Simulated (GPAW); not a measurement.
# Cd (Fm-3m) in GPAW: convergence with smearing width (eV)

Aim: find how far smearing width (eV) must go before the results for Cd settle, at RPBE. This setting moves, with any that are tied to it; all else stays.

Program: GPAW 26.7.0. These are calculated values, not measurements. Logs are shortened: lines on timing, memory, paths and dates and some standing lists are left out, and cuts for length are marked. The log counts tension as positive stress, the text compression.

## 1. The structure

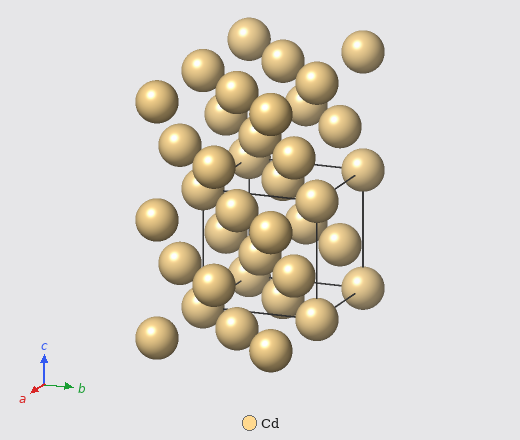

The structure, seen slightly off an axis (cadmium orange).

This isn't the form of Cd at room conditions, which is hcp.

## 2. With smearing width (eV) 0.5

Input file run.py:

```python
from ase import Atoms
from ase.dft.bandgap import bandgap
from ase.io import write
from ase.units import GPa
from gpaw import GPAW, PW

atoms = Atoms(['Cd'],
              cell=[[0.0, 2.21814975, 2.21814975],
                    [2.21814975, 0.0, 2.21814975],
                    [2.21814975, 2.21814975, 0.0]],
              scaled_positions=[[0.0, 0.0, 0.0]],
              pbc=True)

calc = GPAW(mode=PW(600),
            xc='RPBE',
            kpts={'size': (10, 10, 10), 'gamma': True},
            occupations={'name': 'marzari-vanderbilt', 'width': 0.5},
            nbands=13,
            convergence={'density': 1e-05, 'energy': 1e-05},
            maxiter=100,
            txt='gpaw.txt')
atoms.calc = calc
energy = atoms.get_potential_energy()
forces = atoms.get_forces()
stress = atoms.get_stress()
calc.write('gs.gpw')
write('result.traj', atoms)
print(f'Energy: {energy:.6f} eV')
print('Forces (eV/A):')
print(forces.round(4))
print('Stress (GPa):', (stress / GPa).round(3))
print('Fermi level:', round(calc.get_fermi_level(), 4), 'eV')
print(f'Gap: {bandgap(calc)[0]:.4f} eV, direct: {bandgap(calc, direct=True)[0]:.4f} eV')
```

Potentials or basis: the program's PAW data sets (release 1.2.1) made for this functional, pw.

Launch:

```console
> OMP_NUM_THREADS=1 python run.py
```

Run time: 7.7 s. Hardware: 1 thread of Intel Xeon Platinum 8488C (Sapphire Rapids), shared host; peak memory 0.14 GiB.

Results:

```yaml
Free_energy: -0.5239 eV
Pressure: 4.2 GPa
Band_gap_on_the_k_mesh: none (metal or under the smearing width)
```

## 3. With smearing width (eV) 0.3

Changes to run.py since step 2:

```diff
@@ -16,3 +16,3 @@
             kpts={'size': (10, 10, 10), 'gamma': True},
-            occupations={'name': 'marzari-vanderbilt', 'width': 0.5},
+            occupations={'name': 'marzari-vanderbilt', 'width': 0.3},
             nbands=13,
```

Potentials or basis: the program's PAW data sets (release 1.2.1) made for this functional, pw.

Launch:

```console
> OMP_NUM_THREADS=1 python run.py
```

Wall time 8 s (1 thread of Intel Xeon Platinum 8488C (Sapphire Rapids), shared host); peak memory 0.14 GiB.

Results:

```yaml
Free_energy: -0.5210 eV
Pressure: 4.2 GPa
Band_gap_on_the_k_mesh: none (metal or under the smearing width)
```

## 4. With smearing width (eV) 0.2

Changes to run.py since step 3:

```diff
@@ -16,3 +16,3 @@
             kpts={'size': (10, 10, 10), 'gamma': True},
-            occupations={'name': 'marzari-vanderbilt', 'width': 0.3},
+            occupations={'name': 'marzari-vanderbilt', 'width': 0.2},
             nbands=13,
```

Launch:

```console
> OMP_NUM_THREADS=1 python run.py
```

It took 7.6 s on 1 thread of Intel Xeon Platinum 8488C (Sapphire Rapids), shared host; peak memory 0.14 GiB.

It converged, with:

* Free energy: -0.5183 eV
* Pressure: 4.3 GPa
* Band gap on the k mesh: none (metal or under the smearing width)

## 5. With smearing width (eV) 0.15

Changes to run.py since step 4:

```diff
@@ -16,3 +16,3 @@
             kpts={'size': (10, 10, 10), 'gamma': True},
-            occupations={'name': 'marzari-vanderbilt', 'width': 0.2},
+            occupations={'name': 'marzari-vanderbilt', 'width': 0.15},
             nbands=13,
```

Launch:

```console
> OMP_NUM_THREADS=1 python run.py
```

It took 9.1 s on 1 thread of Intel Xeon Platinum 8488C (Sapphire Rapids), shared host; peak memory 0.14 GiB.

The run converged. Its results:

```
Free energy            : -0.5173 eV
Pressure               : 4.4 GPa
Band gap on the k mesh : none (metal or under the smearing width)
```

## 6. With smearing width (eV) 0.1

Changes to run.py since step 5:

```diff
@@ -16,3 +16,3 @@
             kpts={'size': (10, 10, 10), 'gamma': True},
-            occupations={'name': 'marzari-vanderbilt', 'width': 0.15},
+            occupations={'name': 'marzari-vanderbilt', 'width': 0.1},
             nbands=13,
```

Potentials or basis: the program's PAW data sets (release 1.2.1) made for this functional, pw.

Launch:

```console
> OMP_NUM_THREADS=1 python run.py
```

It took 8.9 s on 1 thread of Intel Xeon Platinum 8488C (Sapphire Rapids), shared host; peak memory 0.14 GiB.

Results (log left out):

* Free energy: -0.5168 eV
* Pressure: 4.4 GPa
* Band gap on the k mesh: none (metal or under the smearing width)

## 7. With smearing width (eV) 0.05

Changes to run.py since step 6:

```diff
@@ -16,3 +16,3 @@
             kpts={'size': (10, 10, 10), 'gamma': True},
-            occupations={'name': 'marzari-vanderbilt', 'width': 0.1},
+            occupations={'name': 'marzari-vanderbilt', 'width': 0.05},
             nbands=13,
```

Launch:

```console
> OMP_NUM_THREADS=1 python run.py
```

Run time: 8.7 s. Hardware: 1 thread of Intel Xeon Platinum 8488C (Sapphire Rapids), shared host; peak memory 0.14 GiB.

The run converged. Its results:

| Property | Result |
| --- | --- |
| Free energy | -0.5168 eV |
| Pressure | 4.5 GPa |
| Band gap on the k mesh | none (metal or under the smearing width) |

## 8. With smearing width (eV) 0.025

Changes to run.py since step 7:

```diff
@@ -16,3 +16,3 @@
             kpts={'size': (10, 10, 10), 'gamma': True},
-            occupations={'name': 'marzari-vanderbilt', 'width': 0.05},
+            occupations={'name': 'marzari-vanderbilt', 'width': 0.025},
             nbands=13,
```

Launch:

```console
> OMP_NUM_THREADS=1 python run.py
```

Wall time 8.1 s (1 thread of Intel Xeon Platinum 8488C (Sapphire Rapids), shared host); peak memory 0.14 GiB.

It converged, with:

- Free energy: -0.5168 eV
- Pressure: 4.5 GPa
- Band gap on the k mesh: none (metal or under the smearing width)

## 9. With smearing width (eV) 0.01

Changes to run.py since step 8:

```diff
@@ -16,3 +16,3 @@
             kpts={'size': (10, 10, 10), 'gamma': True},
-            occupations={'name': 'marzari-vanderbilt', 'width': 0.025},
+            occupations={'name': 'marzari-vanderbilt', 'width': 0.01},
             nbands=13,
```

Potentials or basis: the program's PAW data sets (release 1.2.1) made for this functional, pw.

Launch:

```console
> OMP_NUM_THREADS=1 python run.py
```

gpaw.txt:

```text
__  _  _
 | _ |_)|_||  |
 |__||  | ||/\| - 26.7.0

Input parameters:
  mode=PW(ecut=600.0),
  convergence={'density': 1e-05, 'energy': 1e-05},
  kpts=MonkhorstPack(size=(10, 10, 10), gamma=True),
  maxiter=100,
  nbands=13,
  occupations=Occupations(name='marzari-vanderbilt', width=0.01),
  xc=XC(name='RPBE')

Diagonalizing LCAO Hamiltonian
Converting LCAO to pw mode

       Cd

Atoms  # Å, Bohr magnetons
|   | symbol |        x |        y |        z |    initial magnetic moments |
|---|--------|----------|----------|----------|-----------------------------|
| 0 |     Cd | 0.000000 | 0.000000 | 0.000000 | ( 0.0000,  0.0000,  0.0000) |

Unit cell  # Å
| periodic |        x |        y |        z |  lengths |    angles |
|----------|----------|----------|----------|----------|-----------|
|      yes | 0.000000 | 2.218150 | 2.218150 | 3.136937 | 60.000000 |
|      yes | 2.218150 | 0.000000 | 2.218150 | 3.136937 | 60.000000 |
|      yes | 2.218150 | 2.218150 | 0.000000 | 3.136937 | 60.000000 |

Number of symmetries: 48
Symmetry operations  # r_c * U_cc + t_c -> r_c
|    | kind |            matrix            |
|----|------|------------------------------|
|  0 |  σ   |  1, 0, 0,  1, 0,-1,  1,-1, 0 |
|  1 |  C2  |  1, 0, 0,  1,-1, 0,  1, 0,-1 |
|  2 |  E   |  1, 0, 0,  0, 1, 0,  0, 0, 1 |
|  3 |  σ   |  1, 0, 0,  0, 0, 1,  0, 1, 0 |
|  4 |  C4  |  1, 0,-1,  1, 0, 0,  1,-1, 0 |
|  5 |  S6  |  1, 0,-1,  1,-1, 0,  1, 0, 0 |
|  6 |  σ   |  1, 0,-1,  0, 1,-1,  0, 0,-1 |
|  7 |  C3  |  1, 0,-1,  0, 0,-1,  0, 1,-1 |
|  8 |  S6  |  1,-1, 0,  1, 0, 0,  1, 0,-1 |
|  9 |  C4  |  1,-1, 0,  1, 0,-1,  1, 0, 0 |
| 10 |  C3  |  1,-1, 0,  0,-1, 1,  0,-1, 0 |
| 11 |  σ   |  1,-1, 0,  0,-1, 0,  0,-1, 1 |
| 12 |  σ   |  0, 1, 0,  1, 0, 0,  0, 0, 1 |
| 13 |  C4  |  0, 1, 0,  0, 1,-1, -1, 1, 0 |
| 14 |  C3  |  0, 1, 0,  0, 0, 1,  1, 0, 0 |
| 15 |  S6  |  0, 1, 0, -1, 1, 0,  0, 1,-1 |
| 16 |  C2  |  0, 1,-1,  1, 0,-1,  0, 0,-1 |
| 17 |  σ   |  0, 1,-1,  0, 1, 0, -1, 1, 0 |
| 18 |  S4  |  0, 1,-1,  0, 0,-1,  1, 0,-1 |
| 19 |  C4  |  0, 1,-1, -1, 1, 0,  0, 1, 0 |
| 20 |  C3  |  0, 0, 1,  1, 0, 0,  0, 1, 0 |
| 21 |  σ   |  0, 0, 1,  0, 1, 0,  1, 0, 0 |
| 22 |  S6  |  0, 0, 1,  0,-1, 1, -1, 0, 1 |
| 23 |  C4  |  0, 0, 1, -1, 0, 1,  0,-1, 1 |
| 24 |  S4  |  0, 0,-1,  1, 0,-1,  0, 1,-1 |
| 25 |  C3  |  0, 0,-1,  0, 1,-1,  1, 0,-1 |
| 26 |  C2  |  0, 0,-1,  0,-1, 0, -1, 0, 0 |
| 27 |  S6  |  0, 0,-1, -1, 0, 0,  0,-1, 0 |
| 28 |  S4  |  0,-1, 1,  1,-1, 0,  0,-1, 0 |
| 29 |  C4  |  0,-1, 1,  0, 0, 1, -1, 0, 1 |
| 30 |  C2  |  0,-1, 1,  0,-1, 0,  1,-1, 0 |
| 31 |  σ   |  0,-1, 1, -1, 0, 1,  0, 0, 1 |
| 32 |  C3  |  0,-1, 0,  1,-1, 0,  0,-1, 1 |
| 33 |  S6  |  0,-1, 0,  0, 0,-1, -1, 0, 0 |
| 34 |  S4  |  0,-1, 0,  0,-1, 1,  1,-1, 0 |
| 35 |  C2  |  0,-1, 0, -1, 0, 0,  0, 0,-1 |
| 36 |  C2  | -1, 1, 0,  0, 1, 0,  0, 1,-1 |
| 37 |  S6  | -1, 1, 0,  0, 1,-1,  0, 1, 0 |
| 38 |  S4  | -1, 1, 0, -1, 0, 1, -1, 0, 0 |
| 39 |  C3  | -1, 1, 0, -1, 0, 0, -1, 0, 1 |
| 40 |  S6  | -1, 0, 1,  0, 0, 1,  0,-1, 1 |
| 41 |  C2  | -1, 0, 1,  0,-1, 1,  0, 0, 1 |
| 42 |  C3  | -1, 0, 1, -1, 1, 0, -1, 0, 0 |
| 43 |  S4  | -1, 0, 1, -1, 0, 0, -1, 1, 0 |
| 44 |  C2  | -1, 0, 0,  0, 0,-1,  0,-1, 0 |
| 45 |  i   | -1, 0, 0,  0,-1, 0,  0, 0,-1 |
| 46 |  σ   | -1, 0, 0, -1, 1, 0, -1, 0, 1 |
| 47 |  C2  | -1, 0, 0, -1, 0, 1, -1, 1, 0 |

BZ-sampling:
  Number of BZ points: 1000
  Number of IBZ points: 47

  Monkhorst-Pack size: [10, 10, 10]
  Monkhorst-Pack shift: [0.05, 0.05, 0.05]

K-points  # in reciprocal-cell coordinates
|     |                                coordinates |     weight |
|-----|--------------------------------------------|------------|
|   0 | (  0.00000000,   0.00000000,   0.00000000) | 0.00100000 |
|   1 | (  0.10000000,   0.10000000,   0.00000000) | 0.00600000 |
|   2 | (  0.10000000,   0.10000000,   0.10000000) | 0.00800000 |
|   3 | (  0.20000000,   0.10000000,   0.10000000) | 0.01200000 |
|   4 | (  0.20000000,   0.20000000,   0.00000000) | 0.00600000 |
|   5 | (  0.20000000,   0.20000000,   0.10000000) | 0.02400000 |
|   6 | (  0.20000000,   0.20000000,   0.20000000) | 0.00800000 |
|   7 | (  0.30000000,   0.20000000,   0.10000000) | 0.02400000 |
|   8 | (  0.30000000,   0.20000000,   0.20000000) | 0.02400000 |
|   9 | (  0.30000000,   0.30000000,   0.00000000) | 0.00600000 |
| ... |                                            |            |
|  46 | (  0.50000000,   0.50000000,   0.50000000) | 0.00400000 |

Plane wave coefficients: 745
Cutoff: 600.0 eV

Spin-components: 1 (collinear spins)
Bands:           13
Projectors:      6
Spin-degeneracy: 2
Datatype:        complex128

Parallelization:
  kpt:    1
  domain: 1
  band:   1

Density:
  Valence electrons: 12.0
  Components: 1
  Grid points: [18 18 18]
  Charge: 0.0  # |e|

Potential:
  Grid points: [18 18 18]

species:
  Cd:
    name:    Cadmium
    Z:       48.0
    valence: 12
    core:    36
    charge:  0.0  # [|e|]
    compensation charges:
      type: gauss
      rc: 0.38  # [Å]
      lmax: 2
    cutoffs:
      filter: 2.12  # [Å]
      core: 2.62  # [Å]
    projectors
    | kind |    occ | energy [eV] | rcut [Å] |
    |------|--------|-------------|----------|
    |   5s |  2.000 |      -5.542 |    1.191 |
    |   5p |  0.000 |      -1.167 |    1.228 |
    |   4d | 10.000 |     -11.705 |    1.164 |
    |    s |        |      21.670 |    1.191 |
    |    p |        |      26.044 |    1.228 |
    |    d |        |      15.507 |    1.164 |

    Using partial waves for Cd as LCAO basis

Reference energy: -152181.746734  # eV

eigensolver:
  PPCG
  Converge bands: occupied
  niter=2

density mixing:
  MSR1-Mixer
  Pratt-step length: 0.05
  Maximum mixing coefficient: 0.75
  Old densities: 10
  SVD Regularization: 0.005
  Good broyden scale: 1.0
  Trust region scale: 1.0
  Backstep threshold: 4.0
  History deletion threshold: 6.0
  Fourier metric: weight=20.0, sigma=0.015

occupation numbers:
  Marzari-Vanderbilt:
    width: 0.0100  # eV

poisson solver:
  ecut: 4800.0  # eV

xc functional:
  name: RPBE with 2 nearest neighbor stencil

convergence criteria:
- Maximum integral of absolute [dens]ity change: 1e-05 electrons / valence electron
- Maximum [total energy] change in last 3 cyles: 1e-05 eV / valence electron
- Maximum integral of absolute [eigenst]ate change: 4e-08 eV^2 / valence electron
maximum number of iterations: 100

SCF iterations
|iter     | |      energy | eigst |  dens |
|---------|-|-------------|-------|-------|
|iter:   1| |   -0.547289 | -0.63 |       |
|iter:   2| |   -0.541009 | -2.70 | -1.43 |
|iter:   3| |   -0.516430 | -2.34 | -1.47 |
|iter:   4| |   -0.516798 | -3.80 | -1.95 |
|iter:   5| |   -0.516786 | -4.15 | -2.44 |
|iter:   6| |   -0.516788c| -7.33 | -3.99 |
|iter:   7| |   -0.516788c| -7.65c| -4.34 |
|iter:   8| |   -0.516788c| -8.71c| -5.55c|

Converged in 8 steps
Energy contributions relative to reference atoms: (reference = -152181.746734)

Energy contributions:
  Kinetic:           7.304465
  Coulomb:          -5.644115
  Zero:              0.117192
  External:          0.000000
  Xc:               -2.294310
  Entropy:          -0.000021
  Spinorbit:         0.000000
  ----------------------------
  Free energy:      -0.516788
  Extrapolated:     -0.516788

dipole moment: (-14.654747, -14.654747, -14.654747)  # |e|*Ang

Fermi level: 7.784
Eigenvalues  # (at kpt = [0.000, 0.000, 0.000])
| band index |      eig [eV] | occ [0-2] |
|------------|---------------|-----------|
|          0 |        -1.467 |     2.000 |
|          1 |        -1.467 |     2.000 |
|          2 |        -1.467 |     2.000 |
|          3 |        -1.106 |     2.000 |
|          4 |        -1.013 |     2.000 |
|          5 |        -1.013 |     2.000 |
|          6 |        20.954 |     0.000 |
|          7 |        22.409 |     0.000 |
|          8 |        22.409 |     0.000 |
|          9 |        22.409 |     0.000 |
|         10 |        25.916 |     0.000 |
|         11 |        25.916 |     0.000 |
|         12 |        25.916 |     0.000 |

No gap
No difference between direct/indirect transitions

Forces  # eV/Ang
|       x |       y |       z |
|---------|---------|---------|
| 0.00000 | 0.00000 | 0.00000 |  # Cd   0

Stress tensor  # eV/Ang^3
|         x |         y |         z |
|-----------|-----------|-----------|
| -0.028079 | -0.000000 |  0.000000 |
| -0.000000 | -0.028079 |  0.000000 |
|  0.000000 |  0.000000 | -0.028079 |

# Writing to gs.gpw (mode='')
```

stdout:

```text
Energy: -0.516788 eV
Forces (eV/A):
[[0. 0. 0.]]
Stress (GPa): [-4.499 -4.499 -4.499  0.     0.    -0.   ]
Fermi level: 7.7842 eV
Gap: 0.0000 eV, direct: 0.0000 eV
```

Wall time 8.1 s (1 thread of Intel Xeon Platinum 8488C (Sapphire Rapids), shared host); peak memory 0.14 GiB.

What came out:

```
Free energy            : -0.5168 eV
Pressure               : 4.5 GPa
Band gap on the k mesh : none (metal or under the smearing width)
```

## 10. Summary

```csv
smearing width (eV),"energy less the tightest run, at zero smearing (meV/atom)",pressure (GPa),SCF cycles,CPU time (s),peak memory (GiB)
0.5,-7.09,4.17,8,7.7,0.14
0.3,-4.19,4.21,8,8,0.14
0.2,-1.55,4.30,8,7.6,0.14
0.15,-0.52,4.36,8,9.1,0.14
0.1,0.02,4.42,8,8.9,0.14
0.05,0.00,4.47,8,8.7,0.14
0.025,-0.03,4.50,8,8.1,0.14
0.01,0.00,4.50,8,8.1,0.14
```

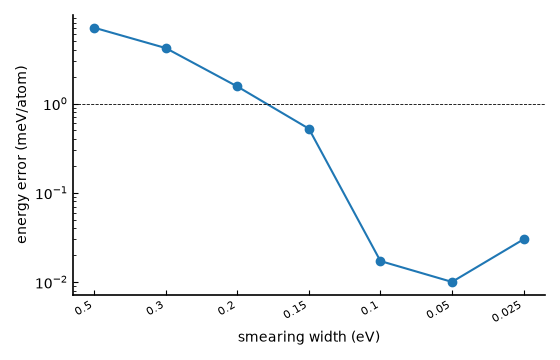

Size of the energy error against the tightest run, which is left out; errors under 0.01 meV/atom are drawn at 0.01, and the dashed line marks 1 meV/atom.

Against the tightest run, the energy stays within 1 meV/atom from 0.15 on; the pressure stays within 0.1 GPa from 0.1 on. Narrower smearing needs a denser k mesh, so at a fixed mesh the narrowest width isn't the most accurate. The tightest run that finished is the yardstick and may itself not be fully converged.

Caveats: this smearing can pin the Fermi level at a band edge.
